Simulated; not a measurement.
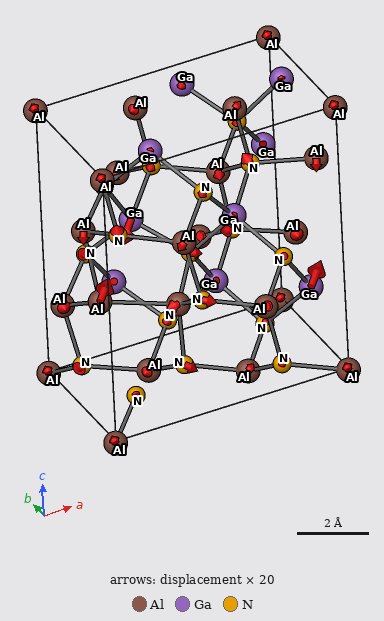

This is a relaxation of a defect cell of composition Al10Ga9N17 (cell charge −2). The starting structure is drawn; red arrows show the displacements, 20 times their true length.

The picture is a ball-and-stick view of the cell of the calculation, seen slightly off an axis.

Case: Al on a N site (c), charge -2, atoms relaxed at the host's cell.

Method: DFT PBE, scalar-relativistic, plane waves, PAW. Settings: plane-wave cutoff 420 eV; k-point mesh 2 × 2 × 2; occupations gaussian; smearing width 0.01 eV; no spin polarisation; atoms relaxed in a fixed cell; force threshold 0.025 eV/Å; at most 45 steps.

What happened in the run?

Answer. After 5 geometry steps the energy has fallen by 0.103 eV per cell of the calculation. The largest force component goes from 0.8 to 0.0085 eV/Å. The largest move is that of a Ga atom, 0.052 Å along [−1 −1 −1]. By element the largest moves are Ga 0.052 Å, Al 0.046 Å, N 0.022 Å. The lattice vectors keep their values. Among the contacts that change: Ga–N 2.050 → 2.090 Å, Al–Al 2.271 → 2.236 Å, Al–N 1.884 → 1.902 Å, Al–N 1.841 → 1.827 Å. Among the angles between lasting bonds that change: Al–N–Ga 108.8° → 106.1°.

Limits of the set-up: the k-point mesh may be coarse for a cell with partly filled bands; the periodic images lie only 7.5 Å apart, so the values are limited by the cell's size; the cell is charged, on a uniform background, and energies carry no finite-size correction.

Time and hardware: the PBE relaxation behind this (36 atoms in its input) took 67 s of wall time on 4 threads of Arm Neoverse N1, with a peak memory of 1.4 GiB. Launch command: `dft run input.yaml --threads 4 --pin off --max-ram 8192MiB --backend cpu --events-out ev --progress --plain --runs-dir out`. The machine was shared with other jobs. The program was a development build.
